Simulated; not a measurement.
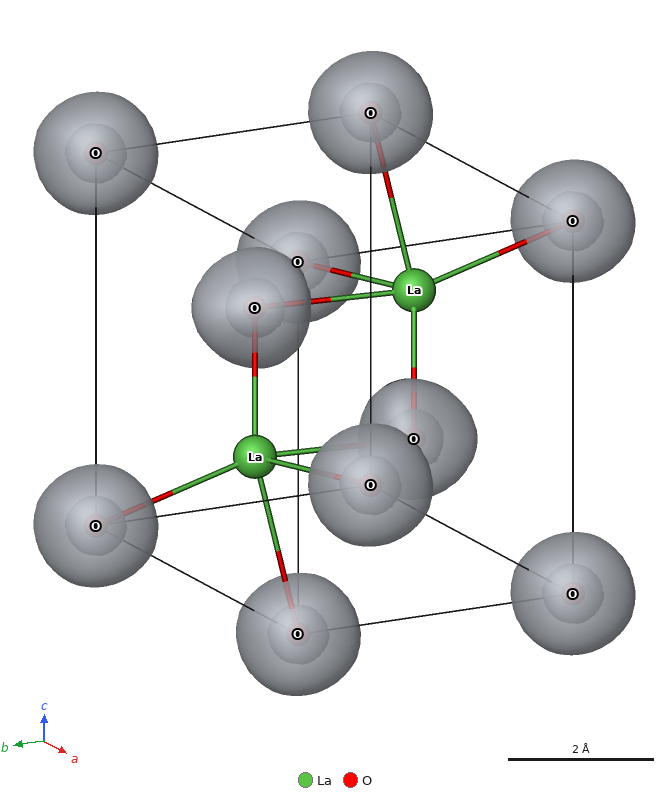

Figure 1: La2O3. Isosurface of the electron localisation function at 0.75 (grey), seen at an oblique angle. Only the valence region is drawn (cores and ρ < 0.01 e/Å³ removed). Sticks mark near contacts.

Space group P-3m1; a cell that goes back to a database of computed crystals (as listed there, or changed since), not necessarily the ambient phase.

Computed with DFT r2SCAN, scalar-relativistic, plane waves, PAW.

In a PAW calculation such maps are meaningful between the atoms, not at the nuclei.

Identify the bonds, lone pairs and shells in this picture.

Answer. The ELF exceeds this value in three regions wrapped around O (the valence shell of each), counted in one cell of 5 atoms. Any copies at cell faces, edges or corners count once. Profiles from the grid: La–O (2.37 Å): the ELF is about 0.25 at the midpoint (a closed-shell, largely ionic contact). La–O (2.45 Å): the ELF is about 0.25 at the midpoint; a closed-shell, largely ionic contact.

Does the calculation give a band gap?

Answer. It is gapped, with a Kohn–Sham gap of 4.2 eV on the k-point mesh (the band edges may lie off the mesh, which would make the gap smaller).

The r2SCAN cell relaxation behind this (5 atoms in its input) took 18 s (wall time) on 8 threads of Intel Xeon at 2.7 GHz, with a peak memory of 0.72 GiB. Command: `dft run input.yaml --threads 8 --pin off --max-ram 20480MiB --backend cpu --events-out ev --progress --plain --runs-dir out`. The host was shared, so the time is rough. The program was a development build.
